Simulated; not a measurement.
The structure in question:

```
CELL_PARAMETERS angstrom
5.35917 0.00000 0.00000
0.00000 3.09412 0.00000
-2.67959 0.00000 10.12934
ATOMIC_POSITIONS crystal
Si 0.86964 0.50000 0.40596
Si 0.78631 0.50000 0.90596
Si 0.82795 0.00000 0.65590
Si 0.57795 0.00000 0.15590
C 0.96366 0.50000 0.59399
C 0.88033 0.00000 0.09399
C 0.92168 0.00000 0.84335
C 0.67168 0.00000 0.34335
Si 0.36964 0.00000 0.40596
Si 0.28631 0.00000 0.90596
Si 0.32795 0.50000 0.65590
Si 0.07795 0.50000 0.15590
C 0.46366 0.00000 0.59399
C 0.38033 0.50000 0.09399
C 0.42168 0.50000 0.84335
C 0.17168 0.50000 0.34335
```

> Work out the structure from the coordinates.

Chemical formula SiC. It is base-centred monoclinic, space group Cm (No. 8). The cell comprises 8 formula units: 8 Si, 8 C. With all contacts inside bonding distance counted, the coordination numbers are Si 3 to 4 (mean 3.8) and C 3 to 4 (mean 3.8). The contacts within bonding distance build SiC layers parallel to (001).

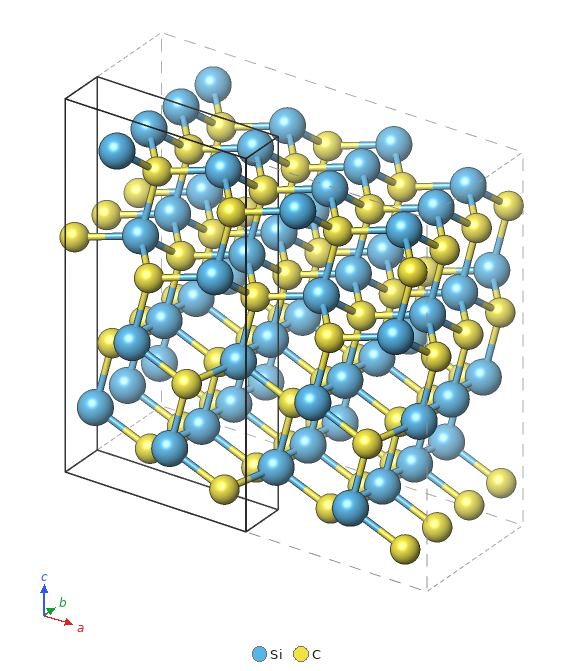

View slightly off an axis, drawn as a ball-and-stick model. The drawing covers 2×3×1 cells, and the solid lines enclose one conventional unit cell.

The structure was taken from a structure listed in the Materials Project. The cell was then strained or its atoms displaced on purpose. It was run through an electronic-structure code as a DFT input.

At this level of theory the run's own cell isn't at rest (forces up to 1.1 eV/Å), so its distances can differ from those at equilibrium, the more so the softer the solid.

Cost: the PBE single point behind this (8 atoms in its input) took 6.7 s (wall time) on 2 threads of Arm Neoverse V2, with a peak memory of 0.4 GiB. Launch command: `dft run input.yaml --threads 2 --pin off --max-ram 5120MiB --backend cpu --events-out ev --progress --plain --runs-dir out`. The host was shared with other jobs. The program was a development build.
